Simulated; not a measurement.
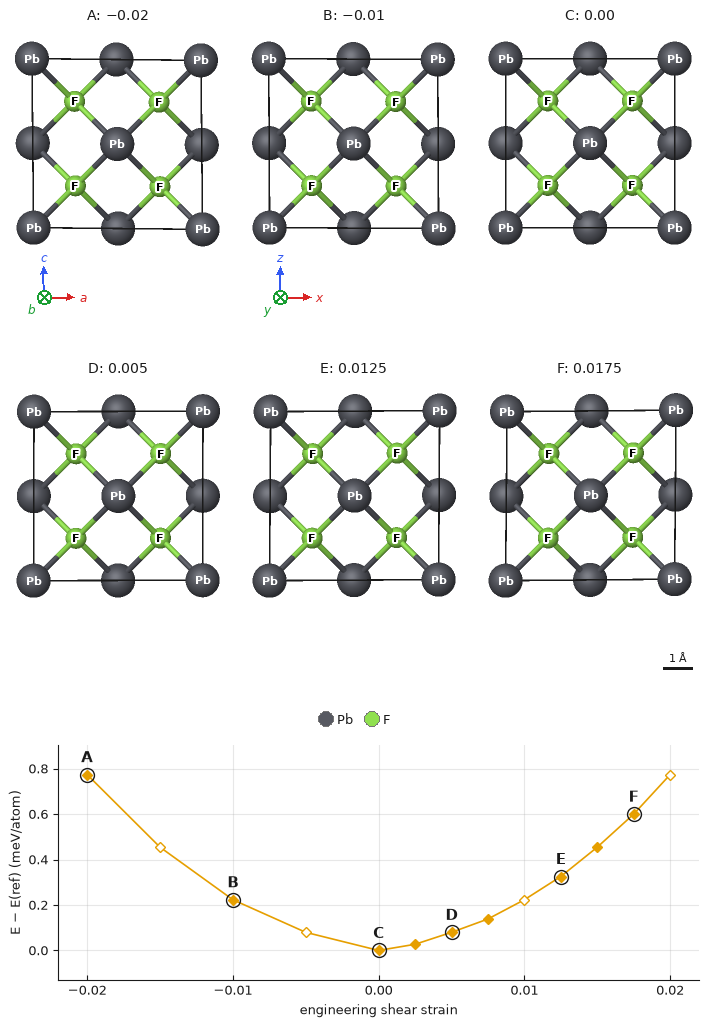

Energy scan for solid PbF$_{2}$ (Fm-3m), in which the cell is strained in shear in the xz plane, with the atoms kept at their fractional coordinates. x, y and z are the Cartesian axes of the input. The lettered frames are marked on the plot. Hollow markers are points alike by symmetry, not computed again. The picture is a ball-and-stick view of the conventional cell (4 times the calculation's cell), seen along the b axis. Lengths and directions refer to the drawn axes.

These are results of DFT PBE, scalar-relativistic, plane waves, PAW, not measurements. (plane-wave cutoff 420 eV; k-point mesh 8 × 8 × 8; occupations gaussian; smearing width 0.05 eV; no spin polarisation). Energies (free energies at the smearing named) are counted from the cell as listed in its source, which wasn't relaxed.

Question: Read off the main features of the energy profile.

Answer: Of the computed points the lowest is at the strain 0.00, 0.00 meV/atom. At the ends of the scan the energy is 0.77 meV/atom (−0.02) and 0.77 meV/atom (0.02). The unrelaxed reference is under a pressure of 2.2 GPa. The distortion takes the space group from Fm-3m to Immm. At the strain −0.02 the cell of the drawing goes β 90.0° → 91.1°.

Cost: 8 of the runs behind this (PBE single point; inputs of 3 atoms) took 2.1 to 5.9 s of wall time each (median 4.3 s), on one thread of Arm Neoverse V1. Launch command: `dft run input.yaml --threads 1 --pin off --max-ram 2560MiB --backend cpu --events-out ev --progress --plain --runs-dir out`. The hosts were shared, so the times are rough. The program was a development build.
